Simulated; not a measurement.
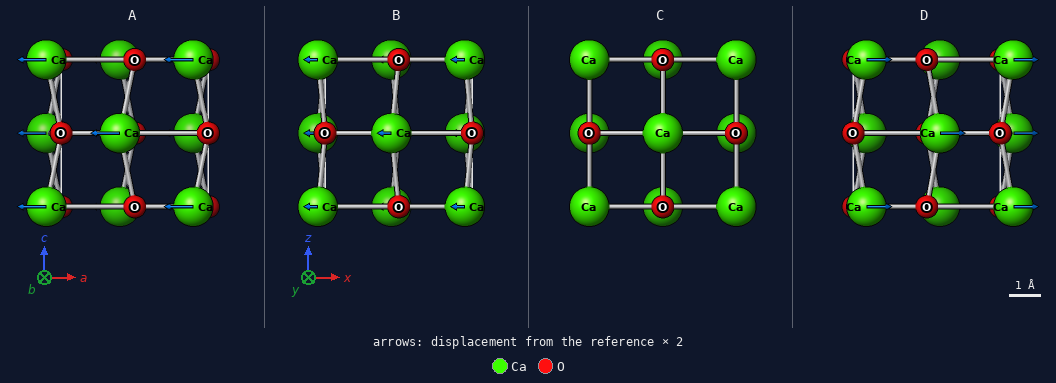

Frames of a one-coordinate scan of solid CaO (Fm-3m). The picture is a ball-and-stick view of the conventional cell (4 times the calculation's cell), seen along the b axis. Blue arrows: displacements from the reference. Lengths and directions refer to the drawn axes.

The calculation used DFT PBE, scalar-relativistic, plane waves, PAW. Settings: plane-wave cutoff 420 eV; k-point mesh 8 × 8 × 8; occupations gaussian; smearing width 0.05 eV; no spin polarisation. Energies (free energies at the smearing named) are counted from the cell as listed in its source, which wasn't relaxed.

Question: Which coordinate changes from frame to frame?

Answer: The whole Ca sublattice is shifted rigidly, along Cartesian [1 0 0], all else fixed. In the frames the displacement is −0.50 Å (A), −0.25 Å (B), 0.00 Å (C), 0.4375 Å (D). Their energies are 544 meV/cell, 83 meV/cell, 0 meV/cell, 364 meV/cell.

Timing: 9 of the runs behind this (PBE single point; inputs of 2 atoms) took 0.7 to 2.2 s of wall time each (median 1.5 s), on one thread of Arm Neoverse V2. The hosts were shared, and the program was a development build.
